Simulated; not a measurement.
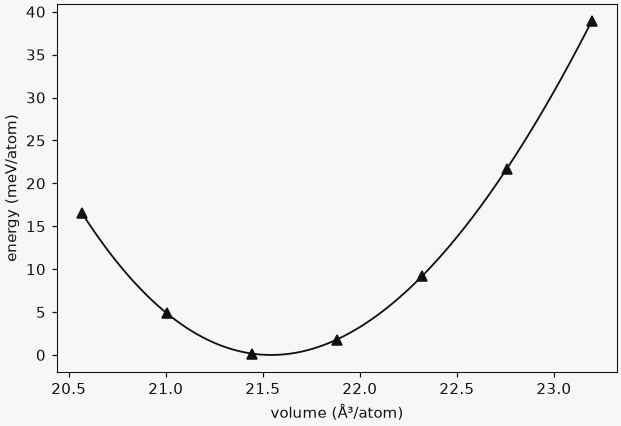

The picture above shows the energy against volume for Hf, space group Fm-3m (No. 225).

The given structure:
```yaml
crystal:
  lattice:
    - [0.00000, 2.22000, 2.22000]
    - [2.22000, 0.00000, 2.22000]
    - [2.22000, 2.22000, 0.00000]
  atoms:
    - { symbol: Hf, position: [0.00000, 0.00000, 0.00000] }
```

Calculation: plane-wave DFT, no spin polarisation; energies at scaled volumes of the given cell, shape and fractions fixed, counted from the fit's minimum, third-order Birch-Murnaghan fit. Level: PBEsol.

k mesh 10×10×10; occupations Fermi–Dirac; smearing width 0.05 eV; potentials built-in PAW; wave cutoff 420 eV; density cutoff 1680 eV.

From this curve and the settings, what does the calculation give for the pressure at the same points?

The pressure falls from 5.62 GPa at volume 20.57 Å³/atom to −7.10 GPa at 23.20 Å³/atom, and changes sign near 21.55 Å³/atom.

```tsv
volume (Å³/atom)	pressure (GPa)
20.57	5.62
21.01	2.95
21.44	0.52
21.88	-1.69
22.32	-3.68
22.76	-5.47
23.20	-7.10
```

Cost: a run of the PBEsol equation of state behind this took 9.4 s of wall time on 2 threads of Arm Neoverse N1. The host was shared, and the program was a development build.
